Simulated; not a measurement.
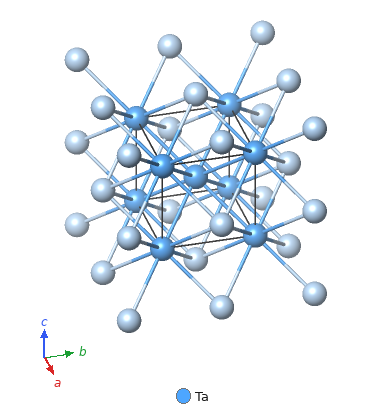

We look at a ball-and-stick model of the crystal from a general direction. Thin lines show the conventional unit cell, with boundary atoms drawn in all their periodic places. Atoms of adjacent cells appear where they bond to atoms in the box, in fainter colours.

Ta, space group Im-3m (No. 229), a = 3.39 Å, b = 3.39 Å, c = 3.39 Å, α = 90.00°, β = 90.00°, γ = 90.00°.

Computational set-up: DFT PBE, scalar-relativistic, plane waves, PAW, E_cut = 420 eV, k-points about 0.13 Å⁻¹ apart, Gaussian smearing of 0.15 eV, no spin polarisation.

Is the electronic structure metallic or gapped?

A metal: bands cross the Fermi level.

What is the pressure at this volume?

The computed pressure is -10.3 GPa (stretched: it would shrink).

The cell started as a structure as deposited in the Crystallography Open Database. The cell was then strained or its atoms displaced on purpose. A calculation with the program used it as input.

At this level of theory the cell isn't at rest (stretched, at -10 GPa), so its distances can differ from those at equilibrium, the more so the softer the solid.

Timing: the PBE single point behind this took 1.8 s of wall time on one thread (processor not recorded). The program was a development build.
